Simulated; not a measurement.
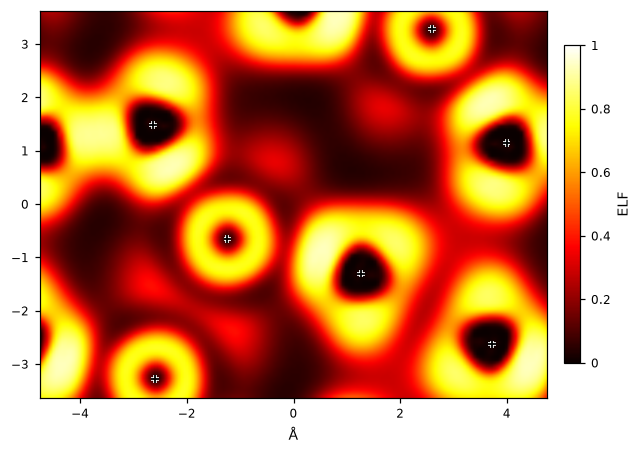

The electron localisation function on a plane through atoms (crosses mark nuclei in the plane).

These are results of DFT PBEsol, scalar-relativistic, plane waves, PAW, not measurements.

Candidates:
A. NbP₂, a = 8.82 Å, b = 3.24 Å, c = 7.49 Å, α = 90.00°, β = 118.94°, γ = 90.00°. Space group C2/m; a cell that goes back to a database of computed crystals (as listed there, or changed since), not necessarily the ambient phase.
B. Ti₄Al₂AgC (slab), a = 4.14 Å, b = 4.14 Å, c = 23.14 Å, α = 90.00°, β = 90.00°, γ = 90.00°. Relaxed with some atoms or directions held in place (force components of up to 0.4 eV/Å remain); computed without spin polarisation.
C. Ti₃AlC, a = 4.14 Å, b = 4.14 Å, c = 4.14 Å, α = 90.00°, β = 90.00°, γ = 90.00°. Space group Pm-3m; a cell that goes back to a database of computed crystals (as listed there, or changed since), not necessarily the ambient phase; computed without spin polarisation.

Question: Which candidate gave the map?

Answer: Candidate A: NbP₂ on the (010) plane of the conventional cell, which holds Nb and P. Nb–P (2.56 Å): the ELF peaks at about 0.90 in the valence shell of P, 0.8 Å from its nucleus, and is about 0.50 at the midpoint. Nb–Nb (2.95 Å): the ELF is about 0.25 at the midpoint (no localised pair shows between them).

Wall times: PBEsol cell relaxation (5 atoms), 8.4 s on 2 threads of Arm Neoverse V2; PBEsol single point (6 atoms), 21 s on one thread of Intel Xeon 6975P-C (Granite Rapids); PBEsol relaxation (8 atoms), 8.3 min on one thread of Intel Xeon at 2.5 GHz (Skylake/Cascade Lake). The times give a sense of scale, and aren't a controlled comparison. The hosts were shared, so the times are rough. The program was a development build.
